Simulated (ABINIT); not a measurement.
# Geometry relaxation, with input and output: TiO₂ (part 1 of 2)

System: TiO₂ (R-3m, 3 atoms in the cell).
Method: Kohn-Sham DFT of a periodic cell, LDA, JTH PAW LDA v2.0 (ABINIT 10.8.3).

The structure derives from a Materials Project entry. The run did not end well.

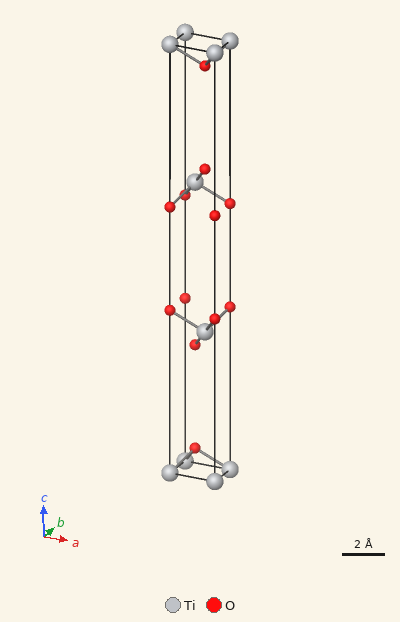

**Figure 1.** The structure as given in the input (ball-and-stick view of the cell 3 times as large as that of the calculation, set on its symmetry axes, seen slightly off an axis). An atom can appear more than once, as a periodic image. Near neighbours in the periodic cell (some may lie outside the picture): Ti has 6 O at 1.98 Å; O has 3 Ti at 1.98 Å.

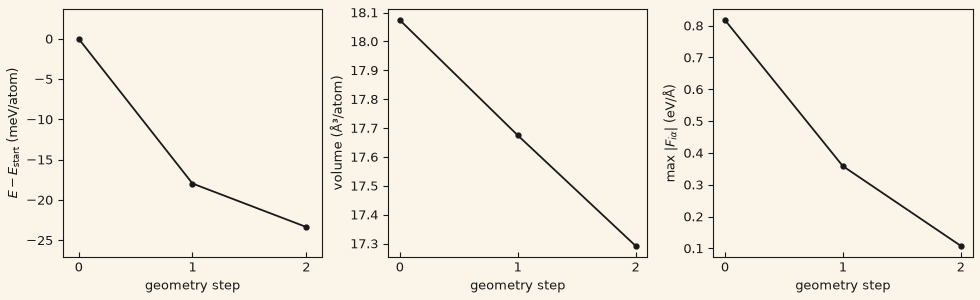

**Figure 2.** Progress of the relaxation, step by step (steps are counted from 0).

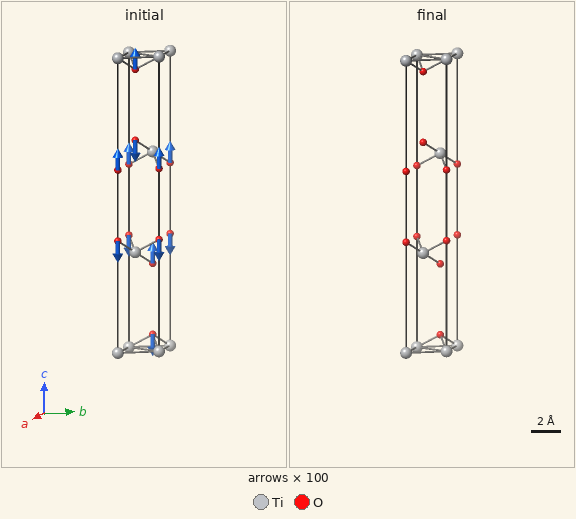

**Figure 3.** Before (left) and after (right) the relaxation, at one scale (ball-and-stick view of the cell 3 times as large as that of the calculation, set on its symmetry axes, seen slightly off an axis). The blue arrows give the displacements (without the part carried along by the change of the cell), magnified 100 times. The run was cut off at its time limit before it had confirmed the relaxation, so the last structure need not be the relaxed one. Over 2 geometry steps the energy falls by 23.4 meV per atom. The largest force component goes from 0.82 to 0.11 eV/Å. The largest moves relative to the cell, 0.016 Å, are those of O2 and O3. Ti stays in place. The volume changes by −4.3 %, with a = b 2.995 → 2.942 Å (−1.7 %), c 20.945 → 20.758 Å (−0.9 %). Among the contacts that change: Ti1–Ti1 2.995 → 2.942 Å, Ti1–O2 1.981 → 1.943 Å. The space group stays R-3m (No. 166). (Atoms are counted from 1 in the order of the input.)

The input that produced these results follows, with the program's output.

**Input**
```
# Pseudopotentials
pp_dirpath "./"
pseudos "Ti.LDA_PW-JTH.xml, O.LDA_PW-JTH.xml"

# Structure
acell 7.1924471802 7.1924471802 7.1924471802 Angstrom
rprim
     0.2081810494     0.1201933849     0.9706771868
    -0.2081810494     0.1201933849     0.9706771868
     0.0000000000    -0.2403867698     0.9706771868
ntypat 2
znucl 22 8
natom 3
typat 1 2 2
chkprim 0
chksymtnons 0
tolsym 1.0e-6
xred
            0.0            0.0            0.0
   0.3795330000   0.3795330000   0.3795330000
   0.6204670000   0.6204670000   0.6204670000

# Plane-wave basis
ecut 625.861884 eV
pawecutdg 45.0
pawovlp -1
ecutsm 0.5

# k points
kptopt 1
ngkpt 8 8 8
nshiftk 1
shiftk 0.0 0.0 0.0

# Exchange and correlation
ixc 7

# Bands and occupations
nband 16
occopt 3
tsmear 0.00183747

# SCF cycle
nstep 80
tolvrs 1.0e-10

# Output
iomode 3
prteig 0
prtebands 0
prtwf 0
prtden 0

# Relaxation
ionmov 2
optcell 2
ntime 50
tolmxf 2.0e-5
dilatmx 1.08
```

Run as:
```bash
abinit run.abi > log 2>&1
```

**Log**
```
.Version 10.8.3 of ABINIT
 Symmetries : space group R-3 m (#166); Bravais hR (rhombohedral)
================================================================================
 Values of the parameters that define the memory need of the present run
     intxc =       0    ionmov =       2      iscf =      17    lmnmax =      18
     lnmax =       6     mgfft =      64  mpssoang =       3    mqgrid =    3001
     natom =       3  nloc_mem =       2    nspden =       1   nspinor =       1
    nsppol =       1      nsym =      12    n1xccc =       1    ntypat =       2
    occopt =       3   xclevel =       1
       mpw =        2467          nfft =      262144          nkpt =          65
 PAW method is used; the additional fine FFT grid is defined by:
   mgfftf=        90    nfftf =    729000
================================================================================
================================================================================

--------------------------------------------------------------------------------
------------- Echo of variables that govern the present computation ------------
--------------------------------------------------------------------------------
 -outvars: echo values of preprocessed input variables --------
            acell      1.3591755346E+01  1.3591755346E+01  1.3591755346E+01 Bohr
              amu      4.78800000E+01  1.59994000E+01
          chkprim           0
      chksymtnons           0
          dilatmx      1.08000000E+00
             ecut      2.30000000E+01 Hartree
           ecutsm      5.00000000E-01 Hartree
           ionmov           2
                       outvar_i_n : Printing only first  50 k-points.
              ixc           7
                       outvar_i_n : Printing only first  50 k-points.
         kptrlatt        8    0    0      0    8    0      0    0    8
          kptrlen      4.52727343E+01
            natom           3
            nband          16
            ngfft          64      64      64
          ngfftdg          90      90      90
             nkpt          65
            nstep          80
             nsym          12
            ntime          50
           ntypat           2
                       prtocc : prtvol=0, do not print more k-points.
           occopt           3
          optcell           2
        pawecutdg      4.50000000E+01 Hartree
          pawovlp     -1.0000000000E+00
           prtden           0
        prtebands           0
           prteig           0
            prtwf           0
            rprim      2.0818104940E-01  1.2019338490E-01  9.7067718680E-01
                      -2.0818104940E-01  1.2019338490E-01  9.7067718680E-01
                       0.0000000000E+00 -2.4038676980E-01  9.7067718680E-01
          spgroup         166
           tolmxf      2.00000000E-05
           tolsym      1.00000000E-06
           tolvrs      1.00000000E-10
           tsmear      1.83747000E-03 Hartree
            typat      1  2  2
           useylm           1
                       outvars : Printing only first  50 k-points.
           xangst      0.0000000000E+00  0.0000000000E+00  0.0000000000E+00
                       3.7803792510E-18 -2.2725362278E-17  7.9491794667E+00
                      -1.8134226297E-17 -4.1846268692E-17  1.2995453719E+01
            xcart      0.0000000000E+00  0.0000000000E+00  0.0000000000E+00
                       7.1438814365E-18 -4.2944710818E-17  1.5021772118E+01
                      -3.4268721207E-17 -7.9077987219E-17  2.4557848410E+01
             xred      0.0000000000E+00  0.0000000000E+00  0.0000000000E+00
                       3.7953300000E-01  3.7953300000E-01  3.7953300000E-01
                       6.2046700000E-01  6.2046700000E-01  6.2046700000E-01
            znucl       22.00000    8.00000

================================================================================

 chkinp: Checking input parameters for consistency.

================================================================================
== DATASET  1 ==================================================================

--- !DatasetInfo
iteration_state: {dtset: 1, }
dimensions: {natom: 3, nkpt: 65, mband: 16, nsppol: 1, nspinor: 1, nspden: 1, mpw: 2467, }
cutoff_energies: {ecut:  23.0, pawecutdg:  45.0, }
electrons: {nelect:   2.40000000E+01, charge:   0.00000000E+00, occopt:   3.00000000E+00, tsmear:   1.83747000E-03, }
meta: {optdriver: 0, ionmov: 2, optcell: 2, iscf: 17, paral_kgb: 0, }
...

 Exchange-correlation functional for the present dataset will be:
  LDA: Perdew-Wang 92 LSD fit to Ceperley-Alder data - ixc=7
  J.P.Perdew and Y.Wang, PRB 45, 13244 (1992)

 Real(R)+Recip(G) space primitive vectors, cartesian coordinates (Bohr,Bohr^-1):
 R(1)=  2.8295459  1.6336391 13.1932068  G(1)=  0.1767068  0.1020217  0.0252655
 R(2)= -2.8295459  1.6336391 13.1932068  G(2)= -0.1767068  0.1020217  0.0252655
 R(3)=  0.0000000 -3.2672782 13.1932068  G(3)=  0.0000000 -0.2040434  0.0252655
 Unit cell volume ucvol=  3.6591017E+02 bohr^3
 Angles (23,13,12)=  2.40315567E+01  2.40315567E+01  2.40315567E+01 degrees

 Coarse grid specifications (used for wave-functions):

 getcut: wavevector=  0.0000  0.0000  0.0000  ngfft=  64  64  64
         ecut(hartree)=     26.827   => boxcut(ratio)=   2.01995

 Fine grid specifications (used for densities):

 getcut: wavevector=  0.0000  0.0000  0.0000  ngfft=  90  90  90
         ecut(hartree)=     52.488   => boxcut(ratio)=   2.03039

--- Pseudopotential description ------------------------------------------------
- pspini: atom type   1  psp file is ./Ti.LDA_PW-JTH.xml
 Pseudopotential format is: paw10
 basis_size (lnmax)=  6 (lmn_size= 18), orbitals=   0   0   1   1   2   2
 Spheres core radius: rc_sph= 2.30802695
 Shapefunction is BESSEL type: shapef(r,l)=aa(1,l)*jl(q(1,l)*r)+aa(2,l)*jl(q(2,l)*r)
 Radius for shape functions =  2.01037111
 Compensation charge density is not taken into account in XC energy/potential

- pspini: atom type   2  psp file is ./O.LDA_PW-JTH.xml
 Pseudopotential format is: paw10
 basis_size (lnmax)=  4 (lmn_size=  8), orbitals=   0   0   1   1
 Spheres core radius: rc_sph= 1.41465230
 Shapefunction is SIN type: shapef(r)=[sin(pi*r/rshp)/(pi*r/rshp)]**2
 Radius for shape functions =  1.20231231
 Compensation charge density is not taken into account in XC energy/potential

   8.15058986E+02                                ecore*ucvol(ha*bohr**3)
--------------------------------------------------------------------------------

================================================================================

=== [ionmov= 2] Broyden-Fletcher-Goldfarb-Shanno method (forces)
================================================================================

--- Iteration: ( 1/50) Internal Cycle: (1/1)
--------------------------------------------------------------------------------

---SELF-CONSISTENT-FIELD CONVERGENCE--------------------------------------------

--- !BeginCycle
iteration_state: {dtset: 1, itime: 1, icycle: 1, }
solver: {iscf: 17, nstep: 80, nline: 4, wfoptalg: 10, }
tolerances: {tolvrs: 1.00E-10, }
...

     iter   Etot(hartree)      deltaE(h)  residm     nres2
 ETOT  1  -88.691299141393    -8.869E+01 5.246E+00 7.278E+01
 ETOT  2  -91.299653859080    -2.608E+00 8.755E-02 3.416E+02
 ETOT  3  -91.315347276053    -1.569E-02 5.926E-02 3.905E+02
 ETOT  4  -91.209323745980     1.060E-01 1.215E-01 2.681E+02
 ETOT  5  -91.195221649133     1.410E-02 5.588E-02 4.657E+01
 ETOT  6  -91.210055057941    -1.483E-02 7.744E-03 7.060E+01
 ETOT  7  -91.188473519042     2.158E-02 5.462E-03 4.355E+00
 ETOT  8  -91.188920418649    -4.469E-04 1.017E-02 2.111E+00
 ETOT  9  -91.188243259139     6.772E-04 4.855E-03 2.315E-01
 ETOT 10  -91.188223053692     2.021E-05 1.259E-03 7.655E-02
 ETOT 11  -91.188259157644    -3.610E-05 9.659E-04 9.071E-03
 ETOT 12  -91.188281114336    -2.196E-05 1.992E-03 6.382E-03
 ETOT 13  -91.188291716221    -1.060E-05 1.859E-03 1.051E-03
 ETOT 14  -91.188300129533    -8.413E-06 1.892E-03 2.886E-04
 ETOT 15  -91.188300327223    -1.977E-07 7.827E-04 4.124E-05
 ETOT 16  -91.188300519459    -1.922E-07 1.038E-03 1.230E-05
 ETOT 17  -91.188300522929    -3.470E-09 3.445E-04 9.196E-07
 ETOT 18  -91.188300523611    -6.827E-10 7.758E-04 3.539E-08
 ETOT 19  -91.188300523622    -1.022E-11 3.175E-04 9.330E-09
 ETOT 20  -91.188300523621     5.826E-13 1.046E-04 3.465E-10
 ETOT 21  -91.188300523623    -1.563E-12 1.666E-04 1.421E-10
 ETOT 22  -91.188300523621     1.521E-12 3.090E-05 1.608E-11

 At SCF step   22       nres2   =  1.61E-11 < tolvrs=  1.00E-10 =>converged.

 Cartesian components of stress tensor (hartree/bohr^3)
  sigma(1 1)=  2.90383594E-04  sigma(3 2)=  0.00000000E+00
  sigma(2 2)=  2.90383596E-04  sigma(3 1)=  0.00000000E+00
  sigma(3 3)=  1.60229069E-04  sigma(2 1)=  0.00000000E+00

--- !ResultsGS
iteration_state: {dtset: 1, itime: 1, icycle: 1, }
comment   : Summary of ground state results
lattice_vectors:
- [  2.8295459,   1.6336391,  13.1932068, ]
- [ -2.8295459,   1.6336391,  13.1932068, ]
- [  0.0000000,  -3.2672782,  13.1932068, ]
lattice_lengths: [  13.59176,   13.59176,   13.59176, ]
lattice_angles: [ 24.032,  24.032,  24.032, ] # degrees, (23, 13, 12)
lattice_volume:   3.6591017E+02
convergence: {deltae:  1.521E-12, res2:  1.608E-11, residm:  3.090E-05, diffor: null, }
etotal    :  -9.11883005E+01
entropy   :   0.00000000E+00
fermie    :  -3.41995004E-03
cartesian_stress_tensor: # hartree/bohr^3
- [  2.90383594E-04,   0.00000000E+00,   0.00000000E+00, ]
- [  0.00000000E+00,   2.90383596E-04,   0.00000000E+00, ]
- [  0.00000000E+00,   0.00000000E+00,   1.60229069E-04, ]
pressure_GPa:  -7.2670E+00
xred      :
- [  0.0000E+00,   0.0000E+00,   0.0000E+00, Ti]
- [  3.7953E-01,   3.7953E-01,   3.7953E-01,  O]
- [  6.2047E-01,   6.2047E-01,   6.2047E-01,  O]
cartesian_forces: # hartree/bohr
- [ -2.31296463E-18,  -0.00000000E+00,   1.15648232E-18, ]
- [ -6.14006240E-18,   3.13364826E-18,  -1.59046119E-02, ]
- [  8.45302704E-18,  -3.13364826E-18,   1.59046119E-02, ]
force_length_stats: {min:   2.58597308E-18, max:   1.59046119E-02, mean:   1.06030746E-02, }
...

 Integrated electronic density in atomic spheres:
 ------------------------------------------------
 Atom  Sphere_radius  Integrated_density
    1        2.30803         10.35935480
    2        1.41465          4.53754769
    3        1.41465          4.53754769

---OUTPUT-----------------------------------------------------------------------
```

The LDA cell relaxation behind this (3 atoms in its input) was stopped at its time limit.
